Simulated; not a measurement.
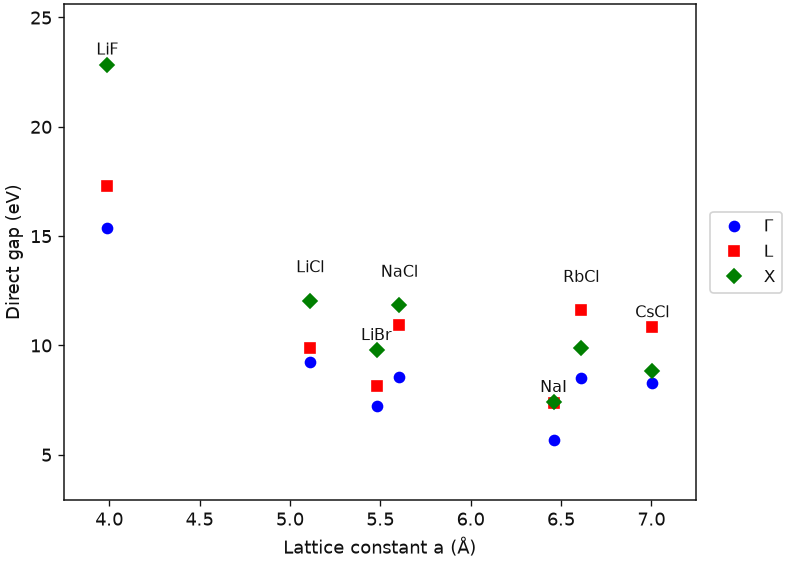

Direct gap at each named k point, for seven rocksalt crystals against the lattice constant, each in a cell relaxed with r2SCAN. All by the program with dielectric-dependent PBE0, without spin-orbit coupling, no moments; potentials: built-in PAW set.

Q: Does the value at Γ follow the lattice constant?

A: Loosely: it tends to fall by about 2.3 eV per Å (correlation −0.77). That rests on LiF alone: without it the correlation is −0.29. More than one element changes from compound to compound, so size isn't the only cause. The lowest value is 5.68 eV (NaI) and the highest 15.38 eV (LiF).

```
compound  a (Å)  k mesh  Γ (eV)  L (eV)  X (eV)
     LiF  3.990   8×8×8   15.38   17.30   22.85
    LiCl  5.112   6×6×6    9.25    9.89   12.05
    LiBr  5.479   6×6×6    7.22    8.13    9.79
    NaCl  5.605   6×6×6    8.54   10.95   11.84
     NaI  6.459   6×6×6    5.68    7.38    7.41
    RbCl  6.611   4×4×4    8.49   11.61    9.88
    CsCl  7.005   4×4×4    8.29   10.83    8.85
```

The PAW data sets were made with another functional. Spin-orbit coupling is left out, which matters for Cs, I and Br. RbCl: the k mesh is thin for exact exchange. The usual form of CsCl is CsCl-type.

Cost: 7 timed runs behind this (inputs of 2 atoms) took 16 to 57 s of wall time each (median 32 s), on 2 threads of Arm Neoverse V2 or Intel Xeon 6975P-C (Granite Rapids), where recorded. Launch command: `dft run input.yaml --threads 2 --pin off --max-ram 2211MiB --backend cpu --events-out ev --progress --plain --runs-dir out`. Some hosts were shared, and the program was a development build.
